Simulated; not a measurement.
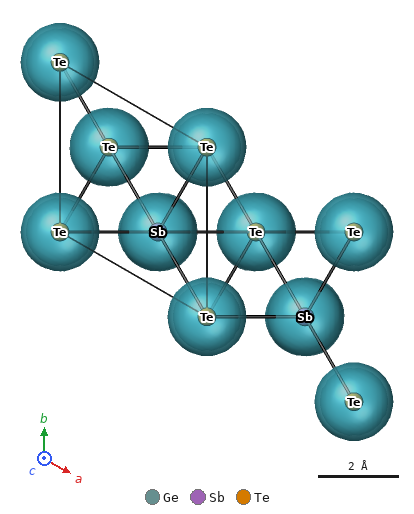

Ge$_{2}$Sb$_{2}$Te$_{5}$. Isosurface of the valence charge density (pseudo) at 0.6 e/Å³ (cyan), seen along the c axis. Sticks mark near contacts.

Space group P-3m1; a cell that goes back to a database of computed crystals (as listed there, or changed since), not necessarily the ambient phase.

All numbers below come from DFT PBE, scalar-relativistic, plane waves, PAW.

Core electrons are frozen (PAW), and the valence fields are smoothed inside the atomic spheres.

```
CELL_PARAMETERS angstrom
4.26558 0.00000 0.00000
-2.13279 3.69410 0.00000
0.00000 0.00000 18.02720
ATOMIC_POSITIONS crystal
Ge 0.00000 0.00000 0.33253
Ge 0.00000 0.00000 0.66747
Sb 0.33333 0.66667 0.11242
Sb 0.66667 0.33333 0.88758
Te 0.00000 0.00000 0.00000
Te 0.33333 0.66667 0.79074
Te 0.66667 0.33333 0.20926
Te 0.33333 0.66667 0.41097
Te 0.66667 0.33333 0.58903
```

How is the density connected at this value?

Answer. At this value the density breaks into separate islands; it holds about 70 % of the electrons treated as valence (semicore included). It bridges none of the near contacts. It is pinched off along the shortest Ge–Te (2.84 Å), Sb–Te (3.02 Å) and Sb–Te (3.19 Å) contacts. On the grid the lowest density along these lines, outside the cores, is 0.33 e/Å³ (Ge–Te, 2.84 Å), 0.3 e/Å³ (Sb–Te, 3.02 Å) and 0.22 e/Å³ (Sb–Te, 3.19 Å).

Run time: a run of the PBE cell relaxation behind this (9 atoms in its input) needed 69 s of wall time on 4 threads of AMD EPYC 7R43 (Zen 3), with a peak memory of 1.3 GiB. Command: `dft run input.yaml --threads 4 --pin off --max-ram 9216MiB --backend cpu --events-out ev --progress --plain --runs-dir out`. The host was shared with other jobs. The program was a development build.
